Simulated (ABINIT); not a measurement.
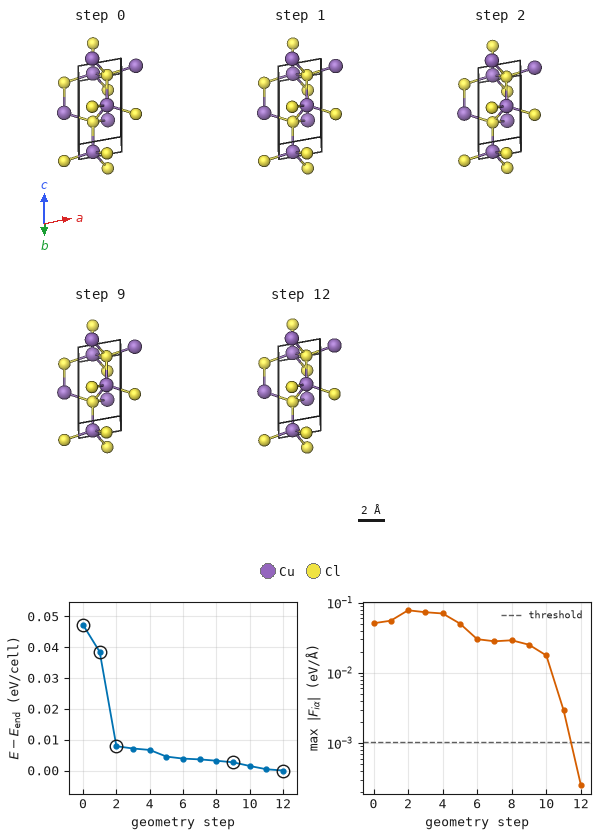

Frames of a relaxation of crystalline CuCl (set up in P6_3mc), marked on the history of the run. A ball-and-stick model of the cell of the calculation, seen from a free direction.

The run lets cell and atoms move.

Method: Kohn-Sham DFT of a periodic cell, PBE, JTH PAW PBE v2.0 (ABINIT 10.8.3).

The input:
```
# Pseudopotentials
pp_dirpath "./"
pseudos "Cu.GGA_PBE-JTH.xml, Cl.GGA_PBE-JTH.xml"

# Structure
acell 7.3888291473 7.3888291473 12.1320417201
rprim
     1.0000000000     0.0000000000     0.0000000000
    -0.5000000000     0.8660254038     0.0000000000
     0.0000000000     0.0000000000     1.0000000000
ntypat 2
znucl 29 17
natom 4
typat 1 1 2 2
chkprim 0
chksymtnons 0
tolsym 1.0e-6
xred
            2/3            1/3            1/2
            1/3            2/3            0.0
            2/3            1/3   0.8850000000
            1/3            2/3   0.3850000000

# Plane-wave basis
ecut 26.0
pawecutdg 48.0
ecutsm 0.5

# k points
kptopt 1
ngkpt 6 6 3
nshiftk 1
shiftk 0.0 0.0 0.0

# Exchange and correlation
ixc 11

# Bands and occupations
nband 32
occopt 3
tsmear 0.00183747

# SCF cycle
nstep 80
tolvrs 1.0e-10

# Output
iomode 3
prteig 0
prtebands 0
prtwf 0
prtden 0

# Relaxation
ionmov 2
optcell 2
ntime 50
tolmxf 2.0e-5
dilatmx 1.08
```

Run as
```bash
abinit run.abi > log 2>&1
```

**Describe the path.**

The run was cut off at its time limit before the relaxation converged, so the last structure is only a point on the way. The energy falls by 47.3 meV per cell of the calculation in 12 geometry steps. The largest force component goes from 0.051 to 0.00025 eV/Å. The pressure goes from −2.39 to 0.09 GPa. The largest moves relative to the cell, 0.049 Å, are those of Cu and Cl atoms. By element the largest moves are Cl 0.049 Å, Cu 0.049 Å. The volume changes by −6.2 %, with a = b 3.910 → 3.819 Å (−2.3 %), c 6.420 → 6.317 Å (−1.6 %). Near-neighbour distances that change, for instance: Cl–Cu 2.472 → 2.334 Å, Cl–Cu 2.375 → 2.354 Å. Among the angles between lasting bonds that change: Cu–Cl–Cu 108.1° → 110.5°, Cl–Cu–Cl 108.1° → 110.5°, Cu–Cl–Cu 110.8° → 108.4°. The space group stays P6_3mc (No. 186). From step 0 to 1: volume −0.7 %, energy −8.8 meV per cell of the calculation. From step 1 to 2: volume −5.7 %, energy −30.6 meV per cell of the calculation. From step 2 to 9: Cu and Cl atoms move most (0.02 Å), energy −5.2 meV per cell of the calculation. From step 9 to 12: Cu and Cl atoms move most (0.02 Å), volume +0.2 %, energy −2.7 meV per cell of the calculation.

| step | E − E(0), meV/atom | largest force component, eV/Å | pressure, GPa | volume, Å³/atom |
| --- | --- | --- | --- | --- |
| 0 | 0.00 | 0.0510 | -2.39 | 21.250 |
| 1 | -2.19 | 0.0555 | -2.13 | 21.095 |
| 2 | -9.84 | 0.0781 | 0.35 | 19.890 |
| 3 | -10.03 | 0.0732 | 0.05 | 20.013 |
| 4 | -10.15 | 0.0703 | -0.03 | 20.041 |
| 5 | -10.69 | 0.0505 | -0.23 | 20.099 |
| 6 | -10.85 | 0.0302 | -0.14 | 20.059 |
| 7 | -10.91 | 0.0282 | -0.04 | 20.015 |
| 8 | -11.02 | 0.0292 | 0.15 | 19.939 |
| 9 | -11.15 | 0.0252 | 0.26 | 19.892 |
| 10 | -11.45 | 0.0177 | 0.36 | 19.846 |
| 11 | -11.71 | 0.0029 | 0.28 | 19.872 |
| 12 | -11.82 | 0.0003 | 0.09 | 19.941 |

The PBE cell relaxation behind this (4 atoms in its input) was stopped at its time limit after 23 min of wall time on one thread of Intel Xeon Platinum 8488C (Sapphire Rapids). The host was shared with other jobs, which can slow a run.
